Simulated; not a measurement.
# PtTe₂: single-point calculation (part 1 of 3)

System: PtTe₂ (P-3m1, 3 atoms in the cell).
Method: DFT LDA+U+J, spin-orbit coupling, plane waves, PAW, U = 7 eV, J = 0.9 eV on Pt atom 3 d.

The structure derives from an entry of the Crystallography Open Database. It belongs to a series of runs on one base structure; here: natural orbitals of the symmetric run, filled by rank. Figures and captions count atoms from 1; the log counts them from 0 in places.

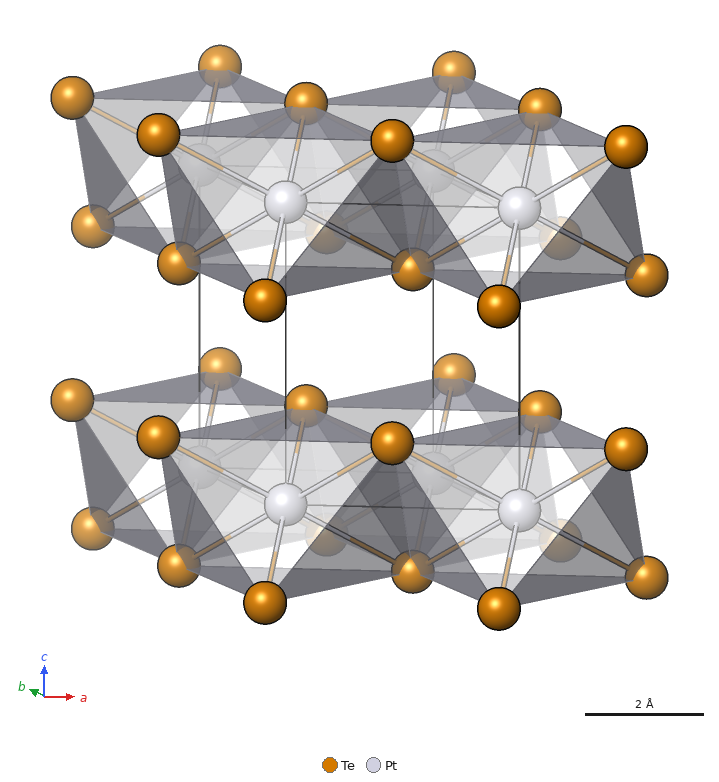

**Figure 1.** The structure as given in the input (polyhedral view of the cell of the calculation, seen slightly off an axis; polyhedra are completed across the faces of the cell).

Input
```yaml
crystal:
  lattice:
    - [4.01799945, 0.0, 0.0]
    - [-2.00899973, 3.4796896, 0.0]
    - [0.0, 0.0, 5.21199933]
  atoms:
    - { symbol: Te, position: [0.3333333333, 0.6666666667, 0.25] }
    - { symbol: Te, position: [0.6666666667, 0.3333333333, 0.75] }
    - { symbol: Pt, position: [0.0, 0.0, 0.0], spin: 4.0, spin_axis: [0.0, 0.0, 1.0] }
basis:
  ecutwfc: 420
  ecutrho_ratio: 4
kpoints:
  mp_grid: { grid: [6, 6, 4] }
hamiltonian:
  xc: lda
  hubbard:
    sites:
      - { site: 2, l: d, u: 7.0, j: 0.9, starting_ns: [{ occupation_matrix: s2 }] }
    occupation_matrices:
      s2:
        spinor_matrix:
          - [[0.97, 0.0], [0.0, 0.0], [0.0, 0.0], [0.0, 0.0], [0.0, 0.0], [0.0, 0.0], [0.0, 0.0], [0.0, 0.0], [0.0, 0.0], [0.0, 0.0]]
          - [[0.0, 0.0], [0.97, 0.0], [0.0, 0.0], [0.0, 0.0], [0.0, 0.0], [0.0, 0.0], [0.0, 0.0], [0.0, 0.0], [0.0, 0.0], [0.0, 0.0]]
          - [[0.0, 0.0], [0.0, 0.0], [0.97, 0.0], [0.0, 0.0], [0.0, 0.0], [0.0, 0.0], [0.0, 0.0], [0.0, 0.0], [0.0, 0.0], [0.0, 0.0]]
          - [[0.0, 0.0], [0.0, 0.0], [0.0, 0.0], [0.97, 0.0], [0.0, 0.0], [0.0, 0.0], [0.0, 0.0], [0.0, 0.0], [0.0, 0.0], [0.0, 0.0]]
          - [[0.0, 0.0], [0.0, 0.0], [0.0, 0.0], [0.0, 0.0], [0.97, 0.0], [0.0, 0.0], [0.0, 0.0], [0.0, 0.0], [0.0, 0.0], [0.0, 0.0]]
          - [[0.0, 0.0], [0.0, 0.0], [0.0, 0.0], [0.0, 0.0], [0.0, 0.0], [0.02, 0.0], [0.0, 0.0], [0.0, 0.0], [0.0, 0.0], [0.0, 0.0]]
          - [[0.0, 0.0], [0.0, 0.0], [0.0, 0.0], [0.0, 0.0], [0.0, 0.0], [0.0, 0.0], [0.17135, 0.0], [0.0, 0.14907], [0.0, -0.22076], [-0.22342, 0.0]]
          - [[0.0, 0.0], [0.0, 0.0], [0.0, 0.0], [0.0, 0.0], [0.0, 0.0], [0.0, 0.0], [0.0, -0.14907], [0.16683, 0.0], [-0.21744, 0.0], [0.0, 0.22006]]
          - [[0.0, 0.0], [0.0, 0.0], [0.0, 0.0], [0.0, 0.0], [0.0, 0.0], [0.0, 0.0], [0.0, 0.22076], [-0.21744, 0.0], [0.34201, 0.0], [0.0, -0.32589]]
          - [[0.0, 0.0], [0.0, 0.0], [0.0, 0.0], [0.0, 0.0], [0.0, 0.0], [0.0, 0.0], [-0.22342, 0.0], [0.0, -0.22006], [0.0, 0.32589], [0.34981, 0.0]]
    ns_hold: { iters: 10 }
scf:
  occupations: { method: gaussian, width: 0.05 }
  lower_state_search: "off"
  max_iter: 150
output:
  forces: true
  stress: true
  eigenvalues: true
  populations: true
  hubbard: { sites: [{ site: 2, l: d }] }
  write_density: true
  write_potential: true
  elf: true
  volumetric_format: npy
magnetization:
  noncollinear: true
  spin_orbit: true
```

Launch command:
```bash
dft run input.yaml --threads 4 --pin off --max-ram 6144MiB --backend cpu --events-out ev --progress --plain --runs-dir out
```

The program's output
```
Warning: crystal.symmetry: narrowed to the stabiliser of the occupation matrices — unitary ops 6 → 2, anti-unitary 6 → 2; lowered by the specified shell (site 2, l: d); largest admitted image defect 9.5e-10, smallest excluded 5.8e-3 — at a rounding scale rather than a splitting's, so precision (not physics) most likely lowered the group: (i) a fixed point transcribed at too few decimals — re-emit the block at full precision (to 7 decimals or more, rounded to nearest) from a symmetrised source (a converged report's `n_mat` / `n_mat_spinor`) (of a frozen-density pass: in the run whose state it reads); (ii) an ideal-frame block (an integer orbital projector, an idealised texture) on a cell whose axes stand turned off the Cartesian frame, by the skew part of `crystal.lattice` components quoted to fewer than ~8 significant digits (a pasted vc-relax cell, a converted CIF) or by a rigid turn of the whole cell — no re-emission of the block helps: idealise the lattice (type its vectors, and each `position_ang` with them, on the ideal axes at full precision, or, with the positions in fractional coordinates, give it by lengths and angles where the standard orientation, in which the cell is then laid, is the block's frame; more digits alone cure only the first) (of a frozen-density pass: in the run whose state it reads); (iii) or the lowering is deliberate and this small, and then it is physics — the group the occupation matrices admit
Warning: output.stress: scf.convergence.dr2_threshold = 1e-7 eV (the SCF's general default) is looser than the 3e-10 eV advised for a printed stress (1e-10 eV for each atom of the cell: 3). What an SCF threshold leaves in a stress goes as its square root, and in the free energy as the threshold itself, and one threshold admits the most on a small cell: of the crystals measured, under no hybrid functional and no lock of the moments, on runs that ended without the residual-converged pass, on stresses that held no estimate of that error, the worst erred by over 100 MPa in a component at 1e-7 eV an atom and by under 5 at 1e-10. Set scf.convergence.dr2_threshold to 3e-10 eV or tighter. The threshold is an SCF's pass mark: one that does not reach it within its budget of iterations ends unconverged, or closes short of it on a stop that the run arms, and scf.convergence.dr2_threshold's page says what that costs each kind of run
Te: projections on atomic orbitals take those of the free atom [Kr] 4d10 5s2 5p4, of charge +0.00 (hamiltonian.pseudopotentials.projection_atoms); the dataset's partial waves leave at most 2.3e-7 of an orbital's norm unspanned inside its sphere
Pt: projections on atomic orbitals take those of the free atom [Kr 4d10 4f14] 5s2 5p6 5d9 6s1, of charge +0.00 (hamiltonian.pseudopotentials.projection_atoms); the dataset's partial waves leave at most 4.2e-6 of an orbital's norm unspanned inside its sphere
Engine: dft, aarch64-unknown-linux-gnu
Pseudopotentials: kind: paw_fr
Pseudopotential: Te, paw_fr, valence charge 16, recommended cutoff 420 eV (normal), Te.paw#standard-fr
Pseudopotential: Pt, paw_fr, valence charge 18, recommended cutoff 420 eV (normal), Pt.paw#standard-fr
Functional definition: SPW92
  exchange = slater_x
  correlation = pw_c
Crystal: 3 atoms, lattice volume = 72.871 Å³
Basis set: ecut = 420 eV, 1409 PW (Γ)
Bands: 60, of which v1, the nominal top of the filled ones, is band 50 counted from 1 (49 counted from 0)
Symmetry: 2 space group operations + 2 with time reversal
k-points: 47 of 144 (time reversal used)
Projection manifold: j_resolved (fully-relativistic pseudo-atomic orbitals)
Non-local potential: Te, projectors of the file, l = 0: 2, l = 1: 4, l = 2: 4, l = 3: 4
Non-local potential: Pt, projectors of the file, l = 0: 3, l = 1: 4, l = 2: 4, l = 3: 2
PAW form: soft (Blöchl's): semilocal exchange-correlation on the pseudo side does not see the compensation charge
PAW frozen core: Te, regenerated for the run's functional, and the local potential with it (the file was generated under x = pbe(κ = 0.804, μ = 0.2195149727645171), c = pbe(β = 0.06672455060314922))
PAW frozen core: Pt, regenerated for the run's functional, and the local potential with it (the file was generated under x = pbe(κ = 0.804, μ = 0.2195149727645171), c = pbe(β = 0.06672455060314922))
PAW one-centre angular grid: Te, 590 points (default); XC on 64 Gauss nodes
PAW one-centre angular grid: Pt, 590 points (default); XC on 64 Gauss nodes
Initial density: superposition of atomic densities (chi_scale 0.1, normalization cell)
Starting moments: Σ|m| = 4 μB on 1 of 3 sites
Initial wavefunctions: pseudopotential atomic-orbital guess
Functional: x = slater, c = lda
```

Run time: the run behind this (3 atoms in its input) took 67 s on 4 threads of Arm Neoverse V1, with a peak memory of 1 GiB. The host was shared with other jobs. The program was a development build.
